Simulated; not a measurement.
# Al2O3: a changed input and its effect

System: Al2O3 (5 atoms in the cell).
Method of the first run: DFT PBE+D3(BJ), scalar-relativistic, plane waves, PAW, no spin polarisation.

The structure derives from a Materials Project entry. Text and figures count atoms from 1; the logs count them from 0 in places.

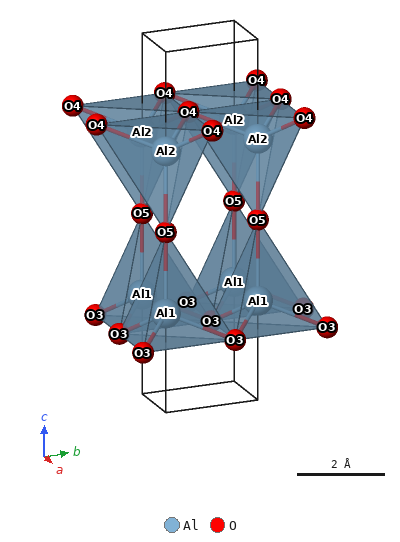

Fig. 1: The structure as given in the input (polyhedral view of the cell of the calculation, seen slightly off an axis; polyhedra are completed across the faces of the cell; atoms are numbered from 1 in the order of the input).

**Input file, the first run**
```yaml
crystal:
  lattice:
    - [2.8196413561, 0.0, 0.0]
    - [-1.4098206781, 2.441881044, 0.0]
    - [0.0, 0.0, 8.4116727161]
  atoms:
    - { symbol: Al, position: [0.0, 0.0, 0.2752945179] }
    - { symbol: Al, position: [0.0, 0.0, 0.7247054821] }
    - { symbol: O, position: [0.3333333333, 0.6666666667, 0.1953369158] }
    - { symbol: O, position: [0.6666666667, 0.3333333333, 0.8046630842] }
    - { symbol: O, position: [0.0, 0.0, 0.5] }
basis:
  ecutwfc: 420
kpoints:
  mp_grid: { grid: [12, 12, 4] }
hamiltonian:
  xc: pbe
  dispersion: d3bj
scf:
  occupations: { method: gaussian, width: 0.05 }
output:
  forces: true
  stress: true
  eigenvalues: true
```

Launched with:
```bash
dft run input.yaml --threads 1 --pin off --max-ram 2560MiB --backend cpu --events-out ev --progress --plain --runs-dir out
```

Hardware: 1 thread of Arm Neoverse V2, 24 GiB of memory available, shared host.

**Output, shortened to warnings, some set-up lines, iterations and results (the first run)**
```
Basis set: ecut = 420 eV, 1133 PW (Γ), exchange–correlation on 40×40×120 points (8 copies of the dense FFT grid, shifted against one another)
Symmetry: 12 space group operations
k-points: 69 of 576
Initial density: superposition of atomic densities (neutral atoms: chi_scale 0, normalization atom), corrected by the library's trained network
[...]
SCF iter   1: F=—  HF=-2782.733350 eV  |F-HF|=—  |Δ(HF+E_count)|=         —  Δρ=3.69e-3  dr2=2.82e-2  ethr=1.77e-3  ⟨swp⟩=6.3  Hψ=7098  notcnv=0
SCF iter   2: F=—  HF=-2782.731395 eV  |F-HF|=—  |Δ(HF+E_count)|=   1.95e-3  Δρ=6.02e-3  dr2=2.48e-2  ethr=1.18e-4  ⟨swp⟩=3.3  Hψ=2725  notcnv=0  defer=68
SCF iter   3: F=—  HF=-2782.727402 eV  |F-HF|=—  |Δ(HF+E_count)|=   3.99e-3  Δρ=1.83e-3  dr2=2.22e-3  ethr=1.03e-4  ⟨swp⟩=2.9  Hψ=2009  notcnv=0  defer=68
SCF iter   4: F=—  HF=-2782.727296 eV  |F-HF|=—  |Δ(HF+E_count)|=   1.06e-4  Δρ=8.64e-4  dr2=2.51e-4  ethr=9.26e-6  ⟨swp⟩=1.0  Hψ=1725  notcnv=0  defer=68
SCF iter   5: F=—  HF=-2782.727415 eV  |F-HF|=—  |Δ(HF+E_count)|=   1.19e-4  Δρ=2.66e-4  dr2=1.82e-5  ethr=1.05e-6  ⟨swp⟩=2.6  Hψ=1649  notcnv=0  defer=68
SCF iter   6: F=—  HF=-2782.727595 eV  |F-HF|=—  |Δ(HF+E_count)|=   1.79e-4  Δρ=4.57e-5  dr2=6.54e-7  ethr=7.57e-8  ⟨swp⟩=2.7  Hψ=1977  notcnv=0  defer=68
SCF iter   7: F=-2782.727595 eV  HF=-2782.727595 eV  |F-HF|=1.29e-8  |Δ(HF+E_count)|=   4.62e-7  Δρ=7.46e-6  dr2=1.67e-8  ethr=4.17e-10  ⟨swp⟩=9.9  Hψ=6001  notcnv=0
SCF 1 converged in 7 iterations: F = -2782.727595 eV  dr2 = 1.67e-8
SCF converged after 7 iterations
Free energy (F): -2782.727595 eV
Harris-Foulkes:  -2782.727595 eV  (|F-HF|=1.29e-8)
Internal energy: -2782.727594 eV  (E = F + TS)
E sigma→0 (E₀):  -2782.727594 eV
Entropy (-TS):   -0.000001 eV (-0.000 meV/atom)
Fermi energy:    7.382482 eV
--- Per-component energies (eV) ---
  E_band       = -54.949060
  E_kinetic    = 584.054330
  E_local      = -1335.488016  (includes V_loc(G=0)·N_el)
  E_nonlocal   = 164.055863
  E_hartree    = 496.609925
  E_xc         = -303.856239
  E_vxc        = -344.260044  (∫ρ·V_xc dr)
  E_paw        = -1410.918436  (= ΣΔE_a)
  E_vpaw       = -116.536998  (= ΣTr[D̂ρ^β])
  E_aug_tail   = 0.007427  (compensation charges beyond the density's cutoff)
  E_ewald      = -976.333891
  E_disp       = -0.858556  (pairwise vdW)
  E_smearing   = -0.000001  (= −TS)
  E_closure    = 0.000000  (closes the sum)
  Σ components = -2782.727595   (vs F -2782.727595, Δ=0.00e0)
--- Forces (eV/Å), atoms counted from 1 ---
  atom   1  Al     0.00000000    -0.00000000     4.46456915
  atom   2  Al    -0.00000000     0.00000000    -4.46456915
  atom   3  O      0.00000000     0.00000000    -0.21714384
  atom   4  O     -0.00000000    -0.00000000     0.21714384
  atom   5  O      0.00000000     0.00000000     0.00000000
  max |Σ_I F_I| component: 5.55e-17 eV/Å
--- Stress (GPa, compression-positive) ---
       27.586475       0.000000      -0.000000
        0.000000      27.586475       0.000000
       -0.000000       0.000000     -45.221257
  P = ⅓ Tr σ = 3.3172 GPa (33.172 kbar)
```

For the second run the input was changed thus:
```diff
+  symmetry: { detect: false }
-  mp_grid: { grid: [12, 12, 4] }
+  mp_grid: { grid: [4, 4, 1] }
```

Predict how the results change.

The free energy of the second run is 10.2 meV per atom higher, which measures how much it depends on this numerical setting. The gap on the mesh goes from 0.23 to 0.16 eV. The largest force goes from 4.465 to 4.535 eV/Å. The SCF takes 9 iterations against 7. The irreducible k-points go from 69 to 10.

**Output, shortened to warnings, some set-up lines, iterations and results (the second run)**
```
Basis set: ecut = 420 eV, 1133 PW (Γ), exchange–correlation on 40×40×120 points (8 copies of the dense FFT grid, shifted against one another)
Symmetry: 1 space group operations
k-points: 10 of 16 (time reversal used)
Initial density: superposition of atomic densities (neutral atoms: chi_scale 0, normalization atom), corrected by the library's trained network
[...]
SCF iter   1: F=—  HF=-2782.685120 eV  |F-HF|=—  |Δ(HF+E_count)|=         —  Δρ=3.71e-3  dr2=3.79e-2  ethr=1.77e-3  ⟨swp⟩=6.3  Hψ=1053  notcnv=0
SCF iter   2: F=—  HF=-2782.696748 eV  |F-HF|=—  |Δ(HF+E_count)|=   1.16e-2  Δρ=1.73e-2  dr2=3.19e-1  ethr=1.58e-4  ⟨swp⟩=3.7  Hψ=389  notcnv=0  defer=9
SCF iter   3: F=—  HF=-2782.677398 eV  |F-HF|=—  |Δ(HF+E_count)|=   1.94e-2  Δρ=2.30e-3  dr2=5.28e-3  ethr=1.58e-4  ⟨swp⟩=2.6  Hψ=276  notcnv=0  defer=9
SCF iter   4: F=—  HF=-2782.677351 eV  |F-HF|=—  |Δ(HF+E_count)|=   4.67e-5  Δρ=1.99e-3  dr2=3.14e-3  ethr=2.20e-5  ⟨swp⟩=2.9  Hψ=368  notcnv=0  defer=9
SCF iter   5: F=—  HF=-2782.676749 eV  |F-HF|=—  |Δ(HF+E_count)|=   6.02e-4  Δρ=7.88e-4  dr2=7.57e-4  ethr=1.31e-5  ⟨swp⟩=2.0  Hψ=216  notcnv=0  defer=9
SCF iter   6: F=—  HF=-2782.676632 eV  |F-HF|=—  |Δ(HF+E_count)|=   1.17e-4  Δρ=4.06e-4  dr2=1.85e-4  ethr=3.15e-6  ⟨swp⟩=1.0  Hψ=161  notcnv=0  defer=9
SCF iter   7: F=—  HF=-2782.676600 eV  |F-HF|=—  |Δ(HF+E_count)|=   3.19e-5  Δρ=7.66e-5  dr2=7.37e-6  ethr=7.69e-7  ⟨swp⟩=1.6  Hψ=176  notcnv=0  defer=9
SCF iter   8: F=—  HF=-2782.676772 eV  |F-HF|=—  |Δ(HF+E_count)|=   1.72e-4  Δρ=2.15e-5  dr2=4.27e-7  ethr=3.07e-8  ⟨swp⟩=2.0  Hψ=247  notcnv=0  defer=9
SCF iter   9: F=-2782.676772 eV  HF=-2782.676772 eV  |F-HF|=7.13e-8  |Δ(HF+E_count)|=   2.49e-8  Δρ=8.18e-6  dr2=7.75e-8  ethr=4.17e-10  ⟨swp⟩=9.6  Hψ=767  notcnv=0
SCF 1 converged in 9 iterations: F = -2782.676772 eV  dr2 = 7.75e-8
SCF converged after 9 iterations
Free energy (F): -2782.676772 eV
Harris-Foulkes:  -2782.676772 eV  (|F-HF|=7.13e-8)
Internal energy: -2782.676325 eV  (E = F + TS)
E sigma→0 (E₀):  -2782.676548 eV
Entropy (-TS):   -0.000447 eV (-0.089 meV/atom)
Fermi energy:    7.419143 eV
--- Per-component energies (eV) ---
  E_band       = -54.428150
  E_kinetic    = 584.241043
  E_local      = -1336.049185  (includes V_loc(G=0)·N_el)
  E_nonlocal   = 164.071870
  E_hartree    = 497.076853
  E_xc         = -303.847260
  E_vxc        = -344.248792  (∫ρ·V_xc dr)
  E_paw        = -1410.984638  (= ΣΔE_a)
  E_vpaw       = -116.608290  (= ΣTr[D̂ρ^β])
  E_aug_tail   = 0.007438  (compensation charges beyond the density's cutoff)
  E_ewald      = -976.333891
  E_disp       = -0.858556  (pairwise vdW)
  E_smearing   = -0.000447  (= −TS)
  E_closure    = 0.000000  (closes the sum)
  Σ components = -2782.676772   (vs F -2782.676772, Δ=0.00e0)
--- Forces (eV/Å), atoms counted from 1 ---
  atom   1  Al    -0.00000029    -0.00000182     4.53537155
  atom   2  Al     0.00000038     0.00000208    -4.53537909
  atom   3  O      0.00000064     0.00000196    -0.19438472
  atom   4  O     -0.00000074    -0.00000201     0.19438858
  atom   5  O     -0.00000004    -0.00000012     0.00000127
  max |Σ_I F_I| component: 2.41e-6 eV/Å
--- Stress (GPa, compression-positive) ---
       27.935117      -0.000002      -0.000001
       -0.000002      27.935126      -0.000000
       -0.000001      -0.000068     -45.920185
  P = ⅓ Tr σ = 3.3167 GPa (33.167 kbar)
```

**The two runs side by side**

| quantity | the first run | the second run |
| --- | --- | --- |
| outcome | converged | converged |
| free energy per atom (eV) | −556.5455 | −556.5354 |
| gap on the mesh (eV) | 0.23 | 0.16 |
| pressure (GPa) | 3.32 | 3.32 |
| largest force (eV/Å) | 4.465 | 4.535 |
| SCF iterations | 7 | 9 |
| irreducible k-points | 69 | 10 |
| plane waves at Γ | 1133 | 1133 |
| wall time (shared host) | 3.5 s | 1.3 s |

For the second run: These settings are looser than, or depart from, a standard set-up, so the numbers are not reference values for this system.
